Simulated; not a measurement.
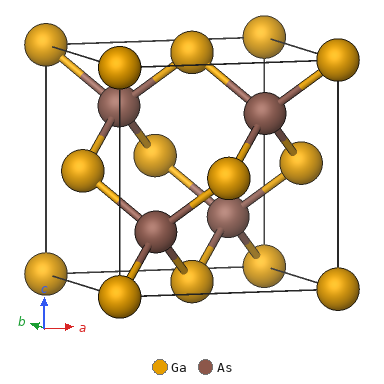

System: GaAs, space group F-43m (No. 216). The picture shows the conventional cell.

Structure:
```xyz
2
Lattice="0.0000 2.8483 2.8483 2.8483 0.0000 2.8483 2.8483 2.8483 0.0000" Properties=species:S:1:pos:R:3 pbc="T T T"
Ga    0.0000    0.0000    0.0000
As    4.2724    4.2724    4.2724
```

Computed with an electronic-structure code: optical phonons of an insulator on the approach to the zone centre along x, y and z with the field of polar modes, imaginary frequencies are negative; plane waves with PAW datasets. Level: PBEsol, no spin polarisation.

wave cutoff 420 eV; k mesh 12×12×12; occupations fixed; volume relative to the relaxed cell 1.02.

Describe the result: the polar optical modes, transverse and longitudinal, approaching the zone centre along x.

The transverse (TO, twofold) lines lie at 256.2 and the longitudinal (LO) ones at 273.3 cm⁻¹, the same along x, y and z by the cubic symmetry.

```json
{"at": "x", "frequency (cm⁻¹)": "256.2", "degeneracy": "2", "dipole strength ((D/Å)²/amu)": "5.93"}
{"at": "x", "frequency (cm⁻¹)": "273.3", "degeneracy": "1", "dipole strength ((D/Å)²/amu)": "2.97"}
```

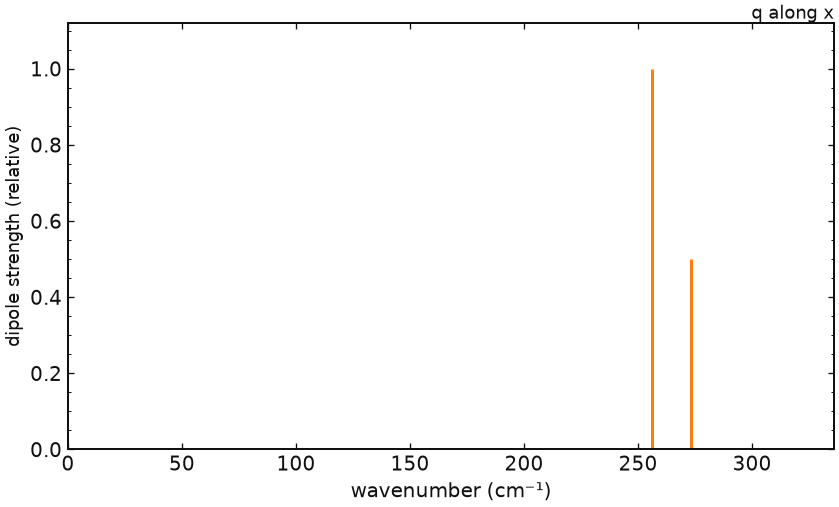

The spectrum is scaled to its strongest line.

Note: a crossing between the sampled k points may be missed; response not fully shown to be converged on the k mesh.

Timing: the PBEsol phonon run behind this took 3.5 min (wall time) on one thread of Arm Neoverse V1, with a peak memory of 1.3 GiB. Command: `dft run input.yaml --threads 1 --pin off --max-ram 3072MiB --backend cpu --events-out ev --progress --plain --runs-dir out`. The host was shared with other jobs. The program was a development build.
